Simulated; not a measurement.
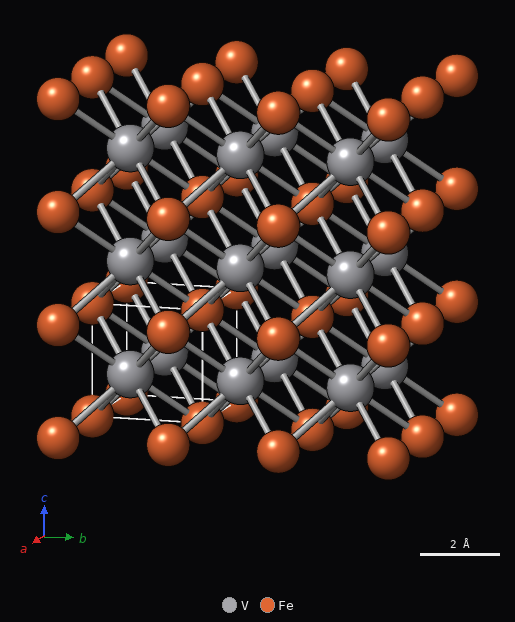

*The input geometry (ball-and-stick view of the cell of the calculation, repeated 2 × 3 × 3, seen slightly off an axis).*

Near neighbours in the crystal (not all of them lie inside the picture): V has 8 Fe at 2.55 Å; Fe has 8 V at 2.55 Å.

VFe: geometry relaxation (part 1 of 2)

The run: geometry relaxation of VFe (Pm-3m, 2 atoms in the cell). Method and program: DFT r2SCAN, scalar-relativistic, plane waves, PAW, spin-polarised.

The structure was made by swapping elements on the sites of another compound; it need not be a known phase. It belongs to a series of runs on one base structure; here: Ru -> Fe, Ta -> V on all its sites, cell and atoms relaxed. Figures and captions count atoms from 1; the log counts them from 0 in places.

The input
```yaml
crystal:
  lattice:
    - [2.9392158909, 0.0, 0.0]
    - [0.0, 2.9392158909, 0.0]
    - [0.0, 0.0, 2.9392158909]
  atoms:
    - { symbol: V, position: [0.5, 0.5, 0.5], spin: -1.38 }
    - { symbol: Fe, position: [0.0, 0.0, 0.0], spin: 2.69 }
basis:
  ecutwfc: 500
kpoints:
  mp_grid: { grid: [14, 14, 14] }
hamiltonian:
  xc: r2scan
scf:
  occupations: { method: gaussian, width: 0.1 }
output:
  forces: true
  stress: true
  eigenvalues: true
  populations: true
magnetization:
  spin_polarized: true
relax:
  adjacent_minimum: "off"
  f_tol: 0.01
  max_steps: 60
  cell: { stress_tol: 0.1 }
```

Run on 1 thread of Oxide Virtual Turin-like (Zen 5), 32 GiB of memory available, shared host.

Launch command:
```bash
dft run input.yaml --threads 1 --pin off --max-ram 2560MiB --backend cpu --events-out ev --progress --plain --runs-dir out
```

What the program printed
```
Engine: dft, x86_64-unknown-linux-gnu
Pseudopotentials: kind: paw
Pseudopotential: V, paw, valence charge 13, recommended cutoff 500 eV (meta_gga), V.paw
Pseudopotential: Fe, paw, valence charge 16, recommended cutoff 500 eV (meta_gga), Fe.paw
Functional definition: r2SCAN
  parameter k0 = 0.174
  parameter k1 = 0.065
  parameter a1 = 4.9479
  exchange = r2scan_x(k0 = k0, k1 = k1, a1 = a1)
  correlation = r2scan_c
Crystal: 2 atoms, lattice volume = 25.392 Å³
Basis set: ecut = 500 eV, 619 PW (Γ), exchange–correlation on 96×96×96 points (64 copies of the dense FFT grid, shifted against one another)
Bands: 21, of which v1, the nominal top of the filled ones, is band 15 counted from 1 (14 counted from 0)
Symmetry: 48 space group operations
Space group: Pm-3m (ITA 221), of the structure as read, at distance tolerance 2.9e-5 Å
Magnetic group: BNS 221.92 (UNI 1594), of the structure as read, at distance tolerance 2.9e-5 Å
k-points: 120 of 2744
Non-local potential: V, projectors of the file, l = 0: 3, l = 1: 2, l = 2: 3, l = 3: 1
Non-local potential: Fe, projectors of the file, l = 0: 3, l = 1: 2, l = 2: 3, l = 3: 1
PAW form: soft (Blöchl's): semilocal exchange-correlation on the pseudo side does not see the compensation charge
PAW frozen core: V, regenerated for the run's functional (the file was generated under x = pbe(κ = 0.804, μ = 0.2195149727645171), c = pbe(β = 0.06672455060314922))
PAW frozen core: Fe, regenerated for the run's functional (the file was generated under x = pbe(κ = 0.804, μ = 0.2195149727645171), c = pbe(β = 0.06672455060314922))
PAW one-centre angular grid: V, 590 points (default); XC on 160 Gauss nodes
PAW one-centre angular grid: Fe, 590 points (default); XC on 160 Gauss nodes
Initial density: superposition of atomic densities (chi_scale 0.1, normalization cell)
Starting moments: Σ|m| = 4.07 μB on 2 of 2 sites
Initial wavefunctions: pseudopotential atomic-orbital guess
Functional: x = r2scan, c = r2scan; τ floored in thin density (d = 2e-4 eV/Å³)
SCF iter   1: F=—  HF=-7403.597378 eV  |F-HF|=—  |Δ(HF+E_count)|=         —  Δρ=7.54e-2 (↑4.07e-2 ↓7.54e-2)  dr2=2.64e0  dr2_τ=1.32e-2  dr2_m=9.33e-2  M=1.217 μB ∫|m|=3.761 μB  β_m=1.00  ethr=3.10e-3  ⟨swp⟩=3.8  Hψ=18603  notcnv=0
Mixer restart at iter 1: flushing history
preconditioner: auto → none  [metal: Δε(μ)=0.013 eV  Ē_g=6.859 eV  σ=0.100 eV  W_gap=0.07  n_scr=6 (ndim 8)  ℏωp=26.6 eV  f_vac=0.000  D(μ)=1.00/eV (n_scr^D=6)  sad-step TF]
SCF iter   2: F=—  HF=-7402.709954 eV  |F-HF|=—  |Δ(HF+E_count)|=   8.87e-1  Δρ=3.16e-2 (↑2.83e-2 ↓3.16e-2)  dr2=8.28e-1  dr2_τ=7.26e-3  dr2_m=1.32e-2  M=1.135 μB ∫|m|=3.891 μB  β_m=1.00  ethr=3.10e-3  ⟨swp⟩=3.1  Hψ=11335  notcnv=0  defer=303  κ⁻¹=1.0e0(r=1)
SCF iter   3: F=—  HF=-7402.693453 eV  |F-HF|=—  |Δ(HF+E_count)|=   1.65e-2  Δρ=1.45e-2 (↑1.25e-2 ↓1.45e-2)  dr2=8.61e-2  dr2_τ=2.78e-3  dr2_m=5.20e-3  M=1.052 μB ∫|m|=4.020 μB  β_m=1.00  ethr=2.86e-3  ⟨swp⟩=2.4  Hψ=8218  notcnv=0  defer=303  κ⁻¹=3.5e-1(r=2)
SCF iter   4: F=—  HF=-7402.824943 eV  |F-HF|=—  |Δ(HF+E_count)|=         —  Δρ=1.14e-2 (↑8.37e-3 ↓1.14e-2)  dr2=1.69e-2  dr2_τ=1.08e-3  dr2_m=8.25e-3  M=0.973 μB ∫|m|=4.135 μB  β_m=1.00  ethr=2.97e-4  ⟨swp⟩=2.1  Hψ=7670  notcnv=0  defer=305
Mixer restart at iter 4: flushing history
SCF iter   5: F=—  HF=-7402.928865 eV  |F-HF|=—  |Δ(HF+E_count)|=   1.04e-1  Δρ=7.66e-3 (↑5.63e-3 ↓7.66e-3)  dr2=9.58e-3  dr2_τ=4.83e-4  dr2_m=2.26e-3  M=0.921 μB ∫|m|=4.199 μB  β_m=1.00  ethr=5.82e-5  ⟨swp⟩=2.2  Hψ=8277  notcnv=0  defer=302  κ⁻¹=1.0e0(r=1)
SCF iter   6: F=—  HF=-7403.042178 eV  |F-HF|=—  |Δ(HF+E_count)|=   1.13e-1  Δρ=3.07e-3 (↑2.60e-3 ↓3.07e-3)  dr2=2.76e-3  dr2_τ=6.67e-5  dr2_m=2.16e-4  M=0.842 μB ∫|m|=4.274 μB  β_m=1.00  ethr=3.30e-5  ⟨swp⟩=2.0  Hψ=9710  notcnv=0  defer=302  κ⁻¹=1.9e-2(r=2)
SCF iter   7: F=—  HF=-7403.064971 eV  |F-HF|=—  |Δ(HF+E_count)|=   2.28e-2  Δρ=1.69e-3 (↑1.15e-3 ↓1.69e-3)  dr2=5.75e-4  dr2_τ=1.55e-5  dr2_m=1.46e-4  M=0.829 μB ∫|m|=4.262 μB  β_m=1.00  ethr=9.52e-6  ⟨swp⟩=2.0  Hψ=10366  notcnv=0  defer=299  κ⁻¹=1.2e-2(r=3)
SCF iter   8: F=—  HF=-7403.069962 eV  |F-HF|=—  |Δ(HF+E_count)|=   4.99e-3  Δρ=6.73e-4 (↑5.48e-4 ↓6.73e-4)  dr2=1.99e-4  dr2_τ=2.95e-6  dr2_m=1.06e-5  M=0.814 μB ∫|m|=4.261 μB  β_m=1.00  ethr=1.98e-6  ⟨swp⟩=2.0  Hψ=9419  notcnv=0  defer=301  κ⁻¹=2.0e-3(r=4)
SCF iter   9: F=—  HF=-7403.070259 eV  |F-HF|=—  |Δ(HF+E_count)|=   2.97e-4  Δρ=3.58e-4 (↑3.57e-4 ↓3.58e-4)  dr2=1.57e-5  dr2_τ=8.72e-7  dr2_m=1.86e-5  M=0.809 μB ∫|m|=4.251 μB  β_m=1.00  ethr=6.87e-7  ⟨swp⟩=2.1  Hψ=7795  notcnv=0  defer=301  κ⁻¹=1.3e-3(r=5)
SCF iter  10: F=—  HF=-7403.070359 eV  |F-HF|=—  |Δ(HF+E_count)|=   9.99e-5  Δρ=1.72e-4 (↑1.72e-4 ↓1.69e-4)  dr2=4.36e-6  dr2_τ=1.54e-7  dr2_m=3.90e-6  M=0.810 μB ∫|m|=4.246 μB  β_m=1.00  ethr=5.40e-8  ⟨swp⟩=2.0  Hψ=8579  notcnv=0  defer=301  κ⁻¹=2.0e-4(r=6)
SCF iter  11: F=—  HF=-7403.070488 eV  |F-HF|=—  |Δ(HF+E_count)|=   1.30e-4  Δρ=1.80e-4 (↑1.08e-4 ↓1.80e-4)  dr2=3.62e-6  dr2_τ=6.76e-8  dr2_m=3.82e-6  M=0.807 μB ∫|m|=4.245 μB  β_m=1.00  ethr=1.50e-8  ⟨swp⟩=2.0  Hψ=8580  notcnv=0  defer=301  κ⁻¹=1.2e-5(r=7)
SCF iter  12: F=—  HF=-7403.070524 eV  |F-HF|=—  |Δ(HF+E_count)|=   3.61e-5  Δρ=1.00e-4 (↑6.65e-5 ↓1.00e-4)  dr2=4.73e-7  dr2_τ=5.48e-8  dr2_m=1.49e-6  M=0.804 μB ∫|m|=4.242 μB  β_m=1.00  ethr=1.25e-8  ⟨swp⟩=2.0  Hψ=8596  notcnv=0  defer=301  κ⁻¹=3.1e-6(r=8)
SCF iter  13: F=—  HF=-7403.070528 eV  |F-HF|=—  |Δ(HF+E_count)|=   3.64e-6  Δρ=5.92e-5 (↑3.21e-5 ↓5.92e-5)  dr2=3.02e-7  dr2_τ=1.64e-8  dr2_m=4.27e-7  M=0.804 μB ∫|m|=4.241 μB  β_m=1.00  ethr=1.63e-9  ⟨swp⟩=2.0  Hψ=8563  notcnv=0  defer=301  κ⁻¹=1.5e-6(r=8)
SCF iter  14: F=—  HF=-7403.070530 eV  |F-HF|=—  |Δ(HF+E_count)|=   1.65e-6  Δρ=9.71e-6 (↑6.17e-6 ↓9.71e-6)  dr2=1.86e-8  dr2_τ=3.40e-10  dr2_m=7.78e-9  M=0.805 μB ∫|m|=4.239 μB  β_m=1.00  ethr=1.04e-9  ⟨swp⟩=2.0  Hψ=8579  notcnv=0  defer=301  κ⁻¹=8.8e-7(r=8)
SCF iter  15: F=—  HF=-7403.070530 eV  |F-HF|=—  |Δ(HF+E_count)|=   4.48e-8  Δρ=5.27e-6 (↑3.39e-6 ↓5.27e-6)  dr2=8.75e-9  dr2_τ=1.38e-10  dr2_m=9.54e-10  M=0.805 μB ∫|m|=4.238 μB  β_m=1.00  ethr=6.43e-11  ⟨swp⟩=2.0  Hψ=8556  notcnv=0  defer=301  κ⁻¹=1.1e-6(r=8)
SCF iter  16: F=-7403.070530 eV  HF=-7403.070530 eV  |F-HF|=2.42e-8  |Δ(HF+E_count)|=   4.76e-9  Δρ=8.55e-6 (↑2.33e-6 ↓8.55e-6)  dr2=3.18e-8  dr2_τ=1.90e-10  dr2_m=2.38e-9  M=0.805 μB ∫|m|=4.238 μB  ethr=3.02e-11  ⟨swp⟩=6.2  Hψ=18452  notcnv=0
SCF 1 converged in 16 iterations: F = -7403.070530 eV  dr2 = 3.18e-8
  greatest PAW one-centre occupation: 1.003 electrons in one spin orbital (limit 2), on the Fe atom at site 1 (counted from 0), in its partial waves of l = 1
relax step   1: F+E_penalty+E_count = -7403.07052965 eV  Δ(F+E_penalty+E_count) = +0.000e0 eV  max|allowed force component| = 2.229e-29 eV/Å  Δτ_max = 0.0000 Å  P = +0.005 GPa  Ω = 25.392 Å³  (16 SCF iters, dr2 threshold 1.00e-7 eV, accepted)
Initial density: handed on by an earlier stage of this run
Starting moments: Σ|m| = 4.07 μB on 2 of 2 sites; this step starts from the density that it was given
Initial wavefunctions: pseudopotential atomic-orbital guess (no wavefunctions were taken with the density)
iter 1 solved again at ethr=1.14e-9 eV; its pass at ethr=3.10e-3 eV (dr2=3.31e-7 eV) is discarded
```

The r2SCAN cell relaxation behind this (2 atoms in its input) took 47 s (wall time) on one thread of virtual AMD Turin (Zen 5). The machine was shared, so the time is rough. The program was a development build.
